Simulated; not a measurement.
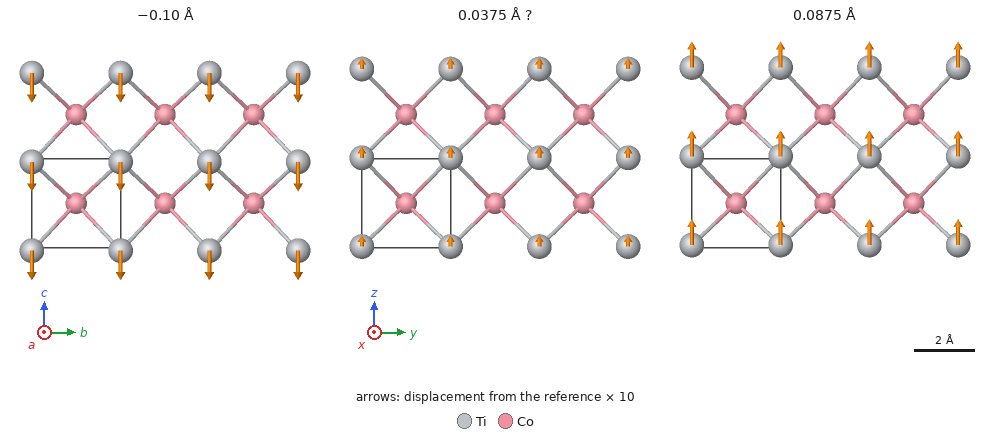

A crystal of TiCo (Pm-3m): the whole Ti sublattice is shifted rigidly, along Cartesian [0 0 1], all else fixed. A ball-and-stick model of the cell of the calculation, repeated 2 × 3 × 2 with one cell outlined, seen along the a axis. Orange arrows: displacements from the reference.

Method: DFT PBEsol, scalar-relativistic, plane waves, PAW. Settings: plane-wave cutoff 420 eV; k-point mesh 16 × 16 × 16; occupations gaussian; smearing width 0.15 eV; collinear spin. Energies (free energies at the smearing named) are counted from the cell as listed in its source, which wasn't relaxed.

```tsv
displacement (Å)	E − E(ref) (meV/cell)
−0.1000	22.3
−0.0500	5.6
0.0000	0.0
0.0125	0.4
0.0250	1.4
0.0375	?
0.0625	8.8
0.0750	12.6
0.0875	17.1
```

Fill in the missing row.

Answer. A straight line between the two neighbours gives 3.9 meV/cell. A cubic through the four nearest rows (0.0125, 0.0250, 0.0625, 0.0750) gives, with Lagrange weights, (−0.3000)(0.4) + (1.0000)(1.4) + (0.5000)(8.8) + (−0.2000)(12.6) = 3.2 meV/cell. The calculation gives 3.2 meV/cell, so the cubic is right to the digits shown and the straight line 0.7 meV/cell too high, as the curve bends upwards here.

The whole profile:

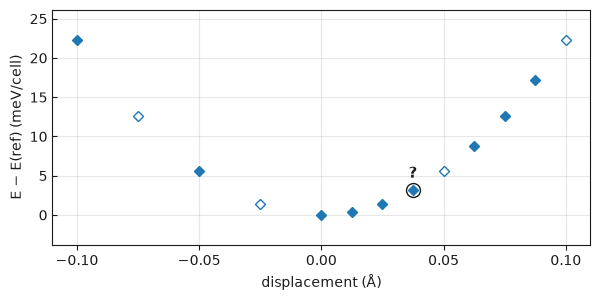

Run times: 9 of the runs behind this (PBEsol single point; inputs of 2 atoms) took 9 to 35 s of wall time each (median 32 s), on one thread of Intel Xeon 6975P-C (Granite Rapids). Launch command: `dft run input.yaml --threads 1 --pin off --max-ram 2560MiB --backend cpu --events-out ev --progress --plain --runs-dir out`. The hosts were shared, so the times are rough. The program was a development build.
